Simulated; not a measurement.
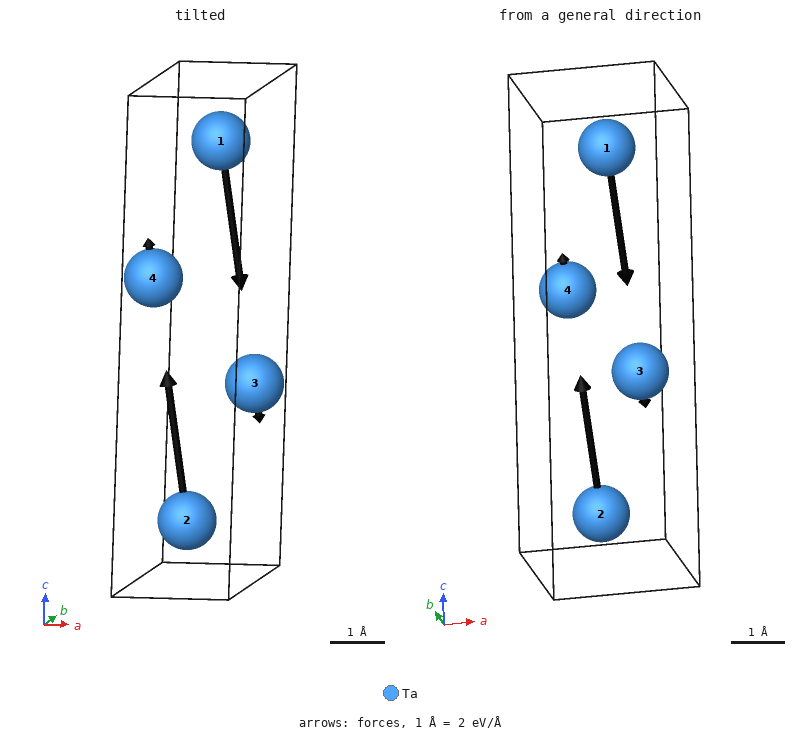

Spheres-only model, viewed slightly off an axis and from a general direction. Thin lines show the simulation cell, with boundary atoms drawn in all their periodic places. The arrows are the computed forces on the atoms.

System: Ta. Theory: DFT PBEsol, scalar-relativistic, plane waves, PAW. Numerical settings: a basis cut at 420 eV, a 22×22×7 sampling of the Brillouin zone, Gaussian smearing of 0.15 eV, no spin polarisation.

Has this structure been optimised to equilibrium?

No. The atoms still feel forces of up to about 4.7 eV/Å, far above a usual threshold of 0.01 to 0.03 eV/Å.

Which atom carries the strongest force?

Ta1 and Ta2, about 4.7 eV/Å.

The structure comes from a structure as deposited in the Crystallography Open Database. The cell was then strained or its atoms displaced on purpose. A calculation with the program used it as input.

Time and hardware: the PBEsol single point behind this (4 atoms in its input) needed 34 s (wall time) on 2 threads of Arm Neoverse V2, with a peak memory of 1.4 GiB. The host was shared with other jobs. The program was a development build.
